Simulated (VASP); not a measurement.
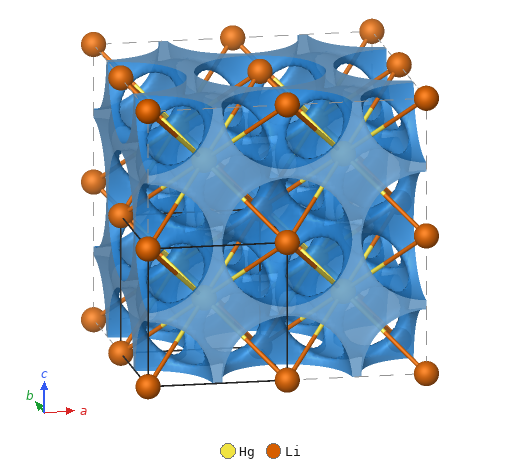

The blue surface encloses the points that the centre of a probe sphere of radius 0.25 Å can occupy in LiHg (Pm-3m, No. 221), computed on a grid of about 0.14 Å (2×2×2 cells shown, view slightly off an axis; pale faces close the region where the box cuts it).

Atoms are hard spheres with covalent radii (Cordero): Hg 1.32 Å, Li 1.28 Å.

Source of the atomic positions: an entry of the Crystallography Open Database, as set up for an electronic-structure calculation.

```
Hg Li
1.0
     3.28700    0.00000    0.00000
     0.00000    3.28700    0.00000
     0.00000    0.00000    3.28700
Hg Li
1 1
Direct
  0.50000 0.50000 0.50000
  0.00000 0.00000 0.00000
```

Is the space open to the probe made of pockets or channels?

Where they connect, they form a three-dimensional network.

What share of the cell can the probe's centre reach?

About 15 % of the volume (5.5 Å³ of 35.5 Å³).

Give the largest included and the largest free sphere.

The largest sphere that fits anywhere has a diameter of 1.08 Å; the largest that can travel through the crystal, about 0.9 Å.

How does the connectivity change as the probe shrinks?

Below a radius of about 0.43 Å the space forms a three-dimensional network. These are grid estimates, good to about 0.05 Å.

Time and hardware: the PBE single point behind this (2 atoms in its input) took 7.7 s of wall time on one MPI rank of AMD EPYC 9R45 (Zen 5). The command was `mpirun -np 1 vasp_std > vasp.out`. The host was shared with other jobs, which can slow a run.
